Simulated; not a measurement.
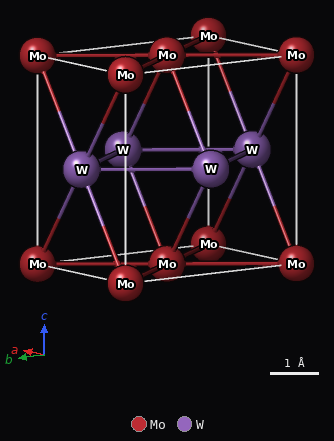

Lattice vibrations of solid MoW, space group Cmmm (No. 65), at the zone centre. A ball-and-stick model of the conventional cell (2 times the calculation's cell), seen from a free direction. Lengths and directions refer to the drawn axes.

These are results of DFT PBE, scalar-relativistic, plane waves, PAW, not measurements.

Input
```yaml
crystal:
  lattice:
    - [1.5858281113, -2.2450579495, 0.0]
    - [1.5858281113, 2.2450579495, 0.0]
    - [0.0, 0.0, 4.4865839779]
  atoms:
    - { symbol: Mo, position: [0.0, 0.0, 0.0] }
    - { symbol: W, position: [0.5, 0.5, 0.5] }
basis:
  ecutwfc: 420
kpoints:
  mp_grid: { grid: [24, 24, 12] }
hamiltonian:
  xc: pbe
scf:
  occupations: { method: fermi_dirac, width: 0.15 }
output:
  eigenvalues: true
phonons:
  method: dfpt
  eigenvectors: true
```

Launched with:
```bash
dft run input.yaml --threads 1 --pin off --max-ram 2560MiB --backend cpu --events-out ev --progress --plain --runs-dir out
```

The frequencies depend somewhat on the k-mesh and the smearing.

List the optical modes.

The calculation's cell holds 2 atoms, so there are 3 optical modes, in 3 levels. The optical modes span B₃u + B₂u + B₁u. No level is unstable.

```csv
level,symmetry,frequency (cm⁻¹),activity
1,B₃u,139,infrared-active
2,B₂u,170,infrared-active
3,B₁u,241,infrared-active
```

The crystal is a metal, so free carriers screen the infrared response.

The modes drawn as arrows:

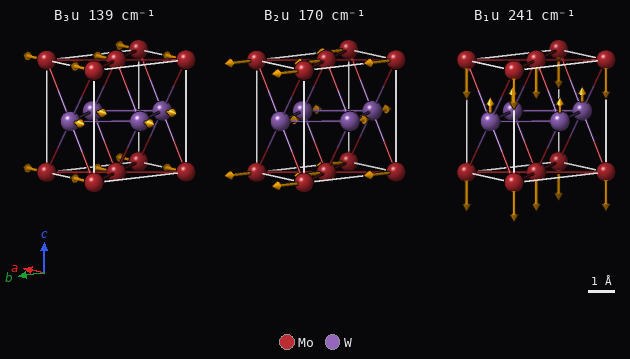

Cost: a run of the PBE phonon calculation behind this took 7.9 min on one thread of Arm Neoverse V2, with a peak memory of 1.6 GiB. The host was shared, so the time is rough. The program was a development build.
